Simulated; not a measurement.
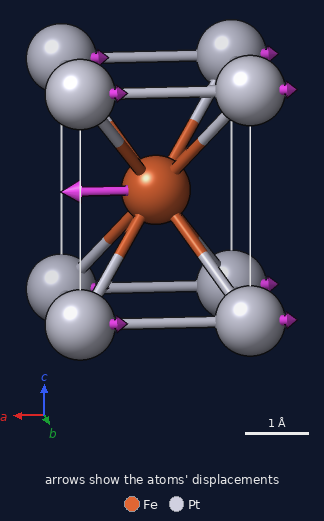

One vibrational mode of a crystal of FePt at the zone centre. The pink arrows are the displacements of the atoms (eigenvector over the root of the mass), of arbitrary overall length and sign. The picture is a ball-and-stick view of the cell of the calculation, seen from a free direction.

These are results of DFT PBE, scalar-relativistic, plane waves, PAW, not measurements. Set-up: plane-wave cutoff 420 eV; k-point mesh 20 × 20 × 14; occupations gaussian; smearing width 0.2 eV; collinear spin.

The frequencies depend somewhat on the k-mesh and the smearing.

Question: What mode is this, and where does it lie in the spectrum?

Answer: This is the E_u mode (doubly degenerate; one member of the set is drawn) at 157 cm⁻¹, the lowest optical level, infrared-active by symmetry. The Fe sublattice moves against the Pt sublattice, along a; the kinetic energy is shared as Fe 78 %, Pt 22 %. In this calculation the crystal has no gap, so free carriers would screen its infrared response.

Run time: the PBE phonon run behind this needed 15 min on one thread of Arm Neoverse V2, with a peak memory of 2 GiB. The command was `dft run input.yaml --threads 1 --pin off --max-ram 2560MiB --backend cpu --events-out ev --progress --plain --runs-dir out`. The host was shared, so the time is rough. The program was a development build.
